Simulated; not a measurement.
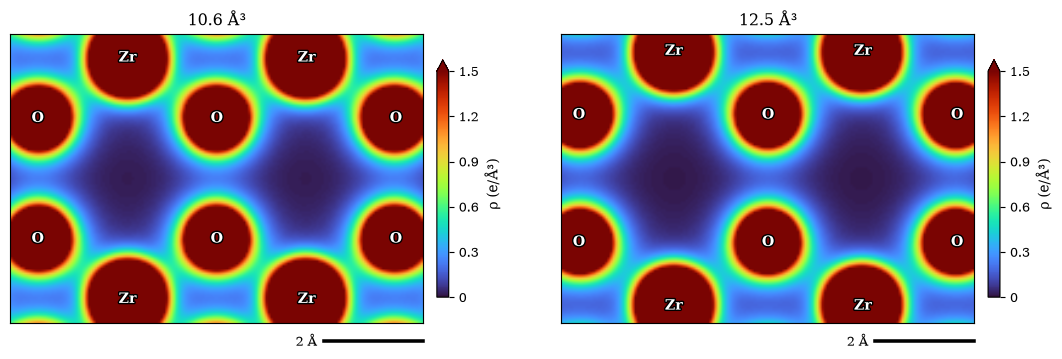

ZrO2. The valence pseudo-density of cells scaled evenly to different volumes (given per atom above each panel), on the (11̄0) plane of each (indices in the axes of the cell below), at one length scale and on one colour scale.

These are results of DFT PBE, scalar-relativistic, plane waves, PAW, not measurements.

The largest cell:

```cif
data_structure
_symmetry_space_group_name_H-M 'P 1'
_symmetry_Int_Tables_number 1
_cell_length_a 3.7291
_cell_length_b 3.7291
_cell_length_c 3.8177
_cell_angle_alpha 59.211
_cell_angle_beta 59.211
_cell_angle_gamma 61.579
_cell_volume 37.50
loop_
_atom_site_label
_atom_site_type_symbol
_atom_site_fract_x
_atom_site_fract_y
_atom_site_fract_z
_atom_site_occupancy
Zr1 Zr 0.00000 0.00000 0.00000 1
O1 O 0.25000 0.25000 0.25000 1
O2 O 0.75000 0.75000 0.75000 1
```

| volume (Å³/atom) | Zr–O contact in the plane (Å) | ρ at its midpoint (e/Å³) | pressure (GPa) | gap on the mesh (eV) | 
| --- | --- | --- | --- | --- |
| 10.62 | 2.180 | 0.557 | 12.9 | 2.82 | 
| 11.16 | 2.216 | ? | ? | ? | 
| 12.50 | 2.302 | 0.426 | −21.0 | 2.49 | 

Estimate the missing row, and compare with the calculation.

Over the known rows ln ρ falls by 2.20 per Å of Zr–O distance (the line through the two), which gives 0.515 e/Å³ at 2.216 Å; the calculation gives 0.514 e/Å³. For the pressure, a straight line in volume between the neighbouring rows gives 3.2 GPa; the calculation gives 0.1, lower because pressure rises ever faster on compression. For the gap on the mesh, a straight line in volume between the neighbouring rows gives 2.73 eV; the calculation gives 2.73.

Cost: 3 timed runs behind this (PBE single point; inputs of 3 atoms) needed 2.3 to 2.6 s of wall time each, on one thread of Arm Neoverse V2. Launch command: `dft run input.yaml --threads 1 --pin off --max-ram 2048MiB --backend cpu --events-out ev --progress --plain --runs-dir out`. The hosts were shared, so the times are rough. The program was a development build.
